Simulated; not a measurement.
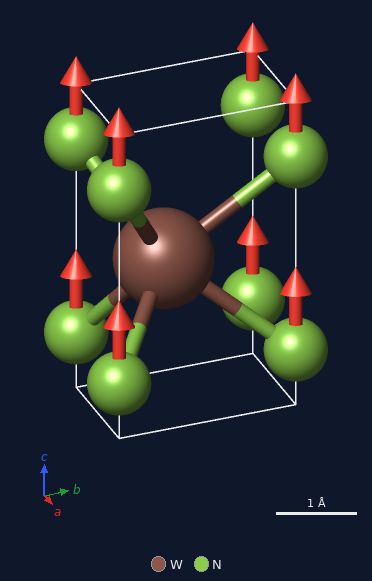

One vibrational mode of crystalline WN2 at the zone centre. The red arrows are the displacements of the atoms (eigenvector over the root of the mass), of arbitrary overall length and sign. A ball-and-stick model of the cell of the calculation, seen slightly off an axis.

The calculation used an electronic-structure code, DFT PBE, scalar-relativistic, plane waves, PAW.

Input file:
```yaml
crystal:
  lattice:
    - [2.9253190162, 2.9e-09, 0.0]
    - [-1.4626595106, 2.5334005808, 0.0]
    - [0.0, 0.0, 3.9126082861]
  atoms:
    - { symbol: W, position: [0.6666666667, 0.3333333333, 0.5] }
    - { symbol: "N", position: [0.0, 0.0, 0.8182495062] }
    - { symbol: "N", position: [0.0, 0.0, 0.1817504938] }
basis:
  ecutwfc: 420
kpoints:
  mp_grid: { grid: [12, 12, 8] }
hamiltonian:
  xc: pbe
scf:
  occupations: { method: fixed }
output:
  eigenvalues: true
phonons:
  method: dfpt
  dielectric: true
  rigid_motions: translations
  eigenvectors: true
  qmesh: [3, 3, 2]
  temperatures: { t_max: 1000, t_step: 100 }
  qpath:
    path:
      - [[0.0, 0.0, 0.0], [0.5, 0.0, 0.0], [0.33333333, 0.33333333, 0.0], [0.0, 0.0, 0.0], [0.0, 0.0, 0.5], [0.5, 0.0, 0.5], [0.33333333, 0.33333333, 0.5], [0.0, 0.0, 0.5]]
      - [[0.5, 0.0, 0.5], [0.5, 0.0, 0.0]]
      - [[0.33333333, 0.33333333, 0.5], [0.33333333, 0.33333333, 0.0]]
    npoints: 8
```

Run as
```bash
dft run input.yaml --threads 1 --pin off --max-ram 2560MiB --backend cpu --events-out ev --progress --plain --runs-dir out
```

Frequencies are those without the non-analytic (LO–TO) term.

Question: Describe the mode and give its frequency.

Answer: This is the A₂″ mode at 90.2 meV, optical level 3 of 4, counted from below, infrared-active by symmetry. The N sublattice moves against the W sublattice, along c; the kinetic energy is shared as N 87 %, W 13 %. Its infrared intensity is 0.17 (D/Å)²/amu.

Cost: a run of the PBE phonon calculation behind this took 16 min (wall time) on one thread of Intel Xeon at 2.5 GHz (Skylake/Cascade Lake), with a peak memory of 0.99 GiB. The host was shared, so the time is rough. The program was a development build.
